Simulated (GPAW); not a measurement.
System: MoS2, space group P6_3/mmc (No. 194), 6 atoms in the cell.

```cif
data_structure
_symmetry_space_group_name_H-M 'P6_3/mmc'
_symmetry_Int_Tables_number 194
_cell_length_a 3.1690
_cell_length_b 3.1690
_cell_length_c 12.3240
_cell_angle_alpha 90.000
_cell_angle_beta 90.000
_cell_angle_gamma 120.000
_cell_volume 107.18
loop_
_atom_site_label
_atom_site_type_symbol
_atom_site_symmetry_multiplicity
_atom_site_Wyckoff_symbol
_atom_site_fract_x
_atom_site_fract_y
_atom_site_fract_z
_atom_site_occupancy
Mo1 Mo 2 c 0.66667 0.33333 0.75000 1
S1 S 4 f 0.66667 0.33333 0.37700 1
```

GPAW 26.7.0; LDA, the program's PAW data sets (release 1.2.1) made for this functional, newer versions, no spin polarisation, no spin-orbit coupling, 6×6×2 k mesh, 600 eV cutoff, Fermi-Dirac smearing of 0.05 eV.

What will the band structure look like? The path is Γ–M–K–Γ–A–L–H–A|L–M|K–H.

A semiconductor. The gap along this path is 0.80 eV and indirect, from the valence-band top at Γ to the conduction-band bottom between K and Γ; the smallest direct gap is 1.64 eV, at K. The top valence level at Γ is a single band, not degenerate (spin aside). The top valence band spans 1.6 eV and the lowest conduction band 1.3 eV. The direct gaps are 2.08 eV at Γ, 2.35 eV at A and 2.84 eV at M.

The k mesh is coarse. Spin-orbit coupling is left out, which matters for Mo. LDA, GGA and most meta-GGA functionals understate gaps. The cell is at −6 GPa in this functional.

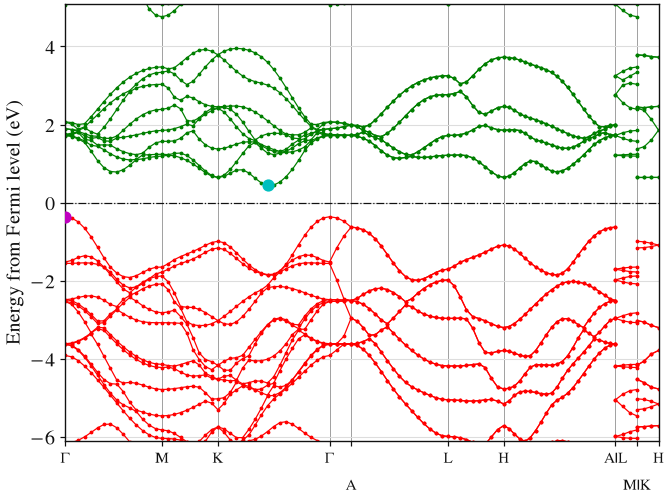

Band structure. Energies are counted from the Fermi level.

Run time: the LDA band structure behind this (6 atoms in its input) took 4.6 min on one thread of Arm Neoverse V2. The host was shared with other jobs, which can slow a run.
